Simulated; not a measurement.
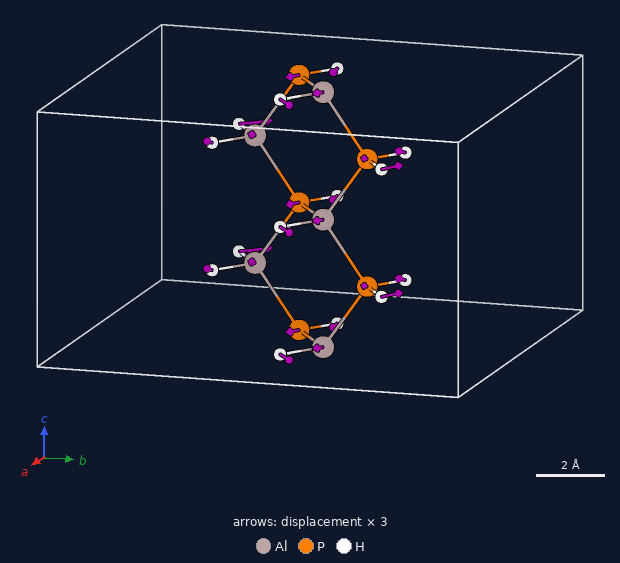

This is a relaxation of a wire of composition AlPH3. The starting structure is drawn; purple arrows show the displacements (the part carried along by the change of the cell is left out), 3 times their true length.

Style: ball-and-stick. Shown: the 2 repeat of the cell, with the vacuum cut short, slightly off an axis.

Case: wire along [1 1 0], 4 atoms a period, capped with H.

These are results of DFT PBE, scalar-relativistic, plane waves, PAW, not measurements.

The input:
```yaml
crystal:
  lattice:
    - [13.6, 0.0, 0.0]
    - [0.0, 15.2, 0.0]
    - [0.0, 0.0, 3.8938964419]
  atoms:
    - { symbol: Al, position: [0.5715789787, 0.5487047151, 0.0] }
    - { symbol: P, position: [0.5715789787, 0.6392771025, 0.5] }
    - { symbol: Al, position: [0.4284210213, 0.3675599401, 0.5] }
    - { symbol: P, position: [0.4284210213, 0.4581323276, 0.0] }
    - { symbol: H, position: [0.6676374, 0.4879310025, 0.0] }
    - { symbol: H, position: [0.4863271298, 0.6932137724, 0.5] }
    - { symbol: H, position: [0.6568308276, 0.6932137724, 0.5] }
    - { symbol: H, position: [0.5244794426, 0.3067862276, 0.5] }
    - { symbol: H, position: [0.3323626, 0.3067862276, 0.5] }
    - { symbol: H, position: [0.3431691724, 0.5120689975, 0.0] }
basis:
  ecutwfc: 420
kpoints:
  mp_grid: { grid: [1, 1, 9] }
hamiltonian:
  xc: pbe
scf:
  occupations: { method: gaussian, width: 0.05 }
output:
  forces: true
  stress: true
  eigenvalues: true
  populations: true
  write_density: true
  write_potential: true
  elf: true
  volumetric_format: npy
relax:
  adjacent_minimum: "off"
  f_tol: 0.02
  max_steps: 45
  cell: { fix: [a, b, alpha, beta, gamma], stress_tol: 0.03 }
```

Launched with:
```bash
dft run input.yaml --threads 4 --pin off --max-ram 11264MiB --backend cpu --events-out ev --progress --plain --runs-dir out
```

Q: What happened in the run?

A: The energy falls by 0.218 eV per cell of the calculation in 8 accepted moves (10 points after the start). Largest force component: 0.92 eV/Å at the start, 0.0035 eV/Å at the end. The line search rejected the trial step at point 5 of the run, counted from 0. The SCF was repeated once at an unchanged geometry on a basis and grid sized afresh for the cell, which shifted the energy by 2.9 meV per cell of the calculation at most. The atom that moves furthest relative to the centre of the atoms is H9 (0.39 Å). By element the largest moves are H 0.39 Å, P 0.20 Å, Al 0.15 Å. Along the periodic axis the drawn cell goes c 7.788 → 7.997 Å (+2.7 %). Near-neighbour distances that change, for instance: Al3–P4 2.385 → 2.446 Å, Al1–P2 2.385 → 2.431 Å, Al1–P4 2.385 → 2.346 Å, Al1–H5 1.600 → 1.588 Å. Among the angles between lasting bonds that change: H8–Al3–H9 109.5° → 123.8°, P4–Al1–H5 109.5° → 120.7°, H6–P2–H7 109.5° → 99.2°.

Timing: a run of the PBE cell relaxation behind this (10 atoms in its input) needed 49 s of wall time on 4 threads of Intel Xeon Platinum 8259CL (Skylake/Cascade Lake), with a peak memory of 1 GiB. The host was shared with other jobs. The program was a development build.
